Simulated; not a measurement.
**C (interface cell): density, localisation and related maps**

Input file:

```
crystal:
  lattice:
    - [2.5011862227, 0.0, 0.0]
    - [-1.2505931114, 2.1660908085, 0.0]
    - [0.0, 0.0, 30.0373475992]
  atoms:
    - { symbol: C, position: [0.3333333333, 0.6666666667, 0.249689157] }
    - { symbol: C, position: [0.6666666667, 0.3333333333, 0.2670914306] }
    - { symbol: C, position: [0.6666666667, 0.3333333333, 0.318992504] }
    - { symbol: C, position: [0.3333333333, 0.6666666667, 0.3363947776] }
    - { symbol: C, position: [0.3333333333, 0.6666666667, 0.3882958509] }
    - { symbol: C, position: [0.6666666667, 0.3333333333, 0.4056981246] }
    - { symbol: C, position: [0.6666666667, 0.3333333333, 0.4575991979] }
    - { symbol: C, position: [0.3333333333, 0.6666666667, 0.4750014716] }
    - { symbol: C, position: [0.3333333333, 0.6666666667, 0.5269368162] }
    - { symbol: C, position: [0.6666663766, 0.3333331883, 0.5269939196] }
    - { symbol: C, position: [0.6666167538, 0.3333083769, 0.6385952779] }
    - { symbol: C, position: [0.9999497971, 0.9999748985, 0.6386523813] }
    - { symbol: C, position: [0.9999001743, 0.9999500871, 0.7502537396] }
    - { symbol: C, position: [0.3332332176, 0.6666166088, 0.750310843] }
basis:
  ecutwfc: 420
kpoints:
  mp_grid: { grid: [12, 12, 1] }
hamiltonian:
  xc: pbe
  dispersion: d3bj
scf:
  occupations: { method: gaussian, width: 0.05 }
output:
  forces: true
  eigenvalues: true
  populations: true
  write_density: true
  write_potential: true
  elf: true
  volumetric_format: npy
relax:
  adjacent_minimum: "off"
  f_tol: 0.03
  max_steps: 70
efield:
  axis: 3
  dipole_correction: true
  ramp_width: 0.04
```

Command:

```sh
dft run input.yaml --threads 2 --pin off --max-ram 5120MiB --backend cpu --events-out ev --progress --plain --runs-dir out
```

The fields are those of the run's last geometry, not of the input's.

The SCF solution may not be the lowest one.

Method: DFT PBE+D3(BJ), scalar-relativistic, plane waves, PAW.

In a PAW calculation such maps are meaningful between the atoms, not at the nuclei.

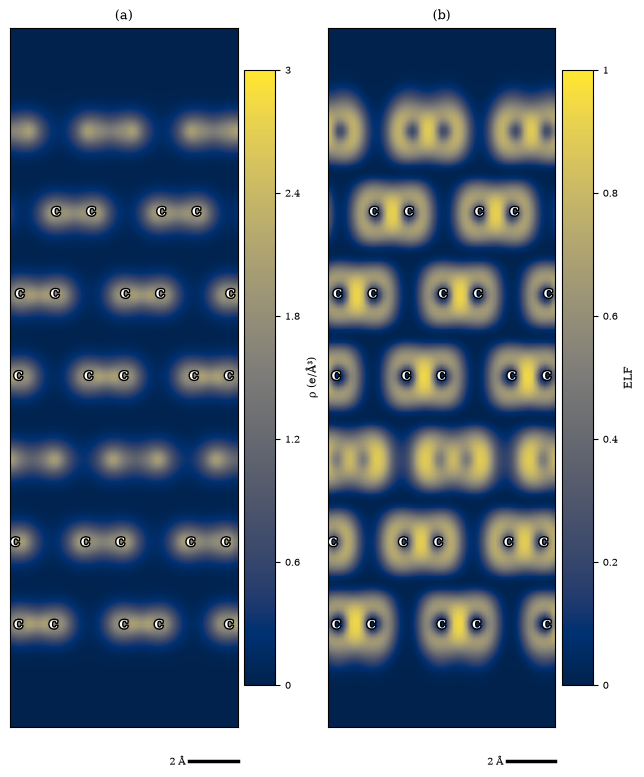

Figure 1. (a) valence electron density; (b) electron localisation function on the (110) plane of the calculation cell, a cut from vacuum to vacuum.

> Interpret the plot.

- The plane passes through C nuclei.
- Atoms just off the plane (C, 0.3 Å away) can leave unmarked features too.
- C–C (1.44 Å): ρ at the midpoint is about 1.9 e/Å³; the ELF peaks at about 0.95 between the atoms.
- The density dies away to nearly zero in the vacuum.

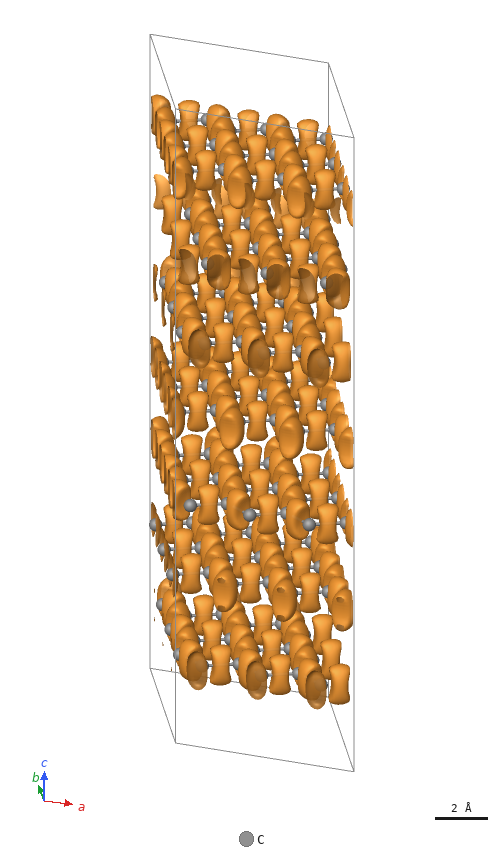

Figure 2. Isosurface of the ELF at 0.7 (orange), seen at an oblique angle. Core shells and regions of very low density are left out. Sticks mark near contacts.

> Identify the bonds, lone pairs and shells in this picture.

At this value the surface marks out 21 regions between bonded C–C atoms, counted in one cell of 14 atoms. Counts are for one cell; the picture repeats the cell along the surface.

Run time: the PBE+D3(BJ) relaxation behind this (14 atoms in its input) took 9.8 min of wall time on 2 threads of Arm Neoverse V2, with a peak memory of 0.54 GiB. The host was shared, so the time is rough. The program was a development build.
